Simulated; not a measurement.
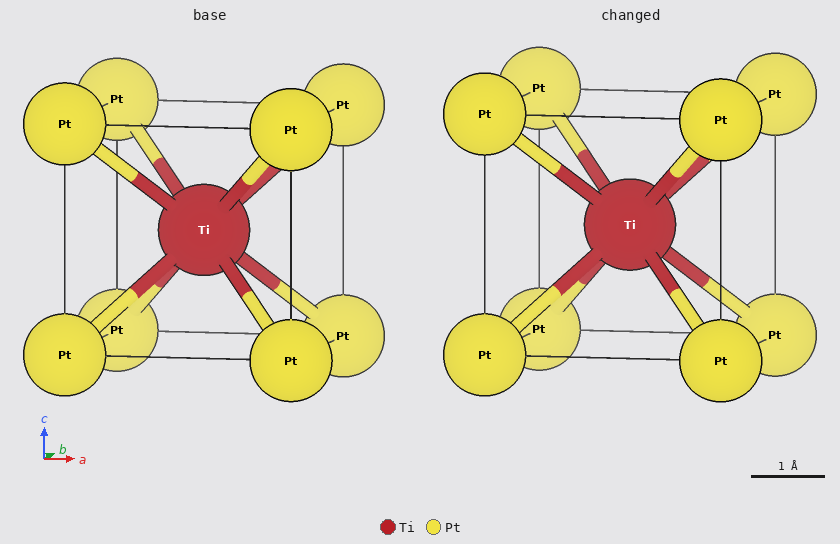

Left: a symmetric starting cell of TiPt. Right: the same structure after one change, at the same scale. A ball-and-stick model of the cell of the calculation, seen slightly off an axis.

The calculation used DFT PBE, scalar-relativistic, plane waves, PAW. Set-up: plane-wave cutoff 420 eV; k-point mesh 14 × 14 × 14; occupations gaussian; smearing width 0.1 eV; no spin polarisation.

What distinguishes the right structure from the left one?

Answer. All lengths are scaled by +4.3 % (volume +13.4 %), the atoms keeping their fractional coordinates. No relaxation follows. The starting cell wasn't computed here and needn't be at equilibrium, so pressure and forces aren't due to the change alone.

And its effect?

Answer. Among the bonded contacts that change: Pt–Ti 2.764 → 2.883 Å. The space group stays Pm-3m (No. 221). The pressure is −18.4 GPa (not all of it need come from the change, since the unchanged cell can be under pressure at this level too). All forces vanish by symmetry.

The PBE single point behind this (2 atoms in its input) needed 4.3 s (wall time) on one thread (processor not recorded). The program was a development build.
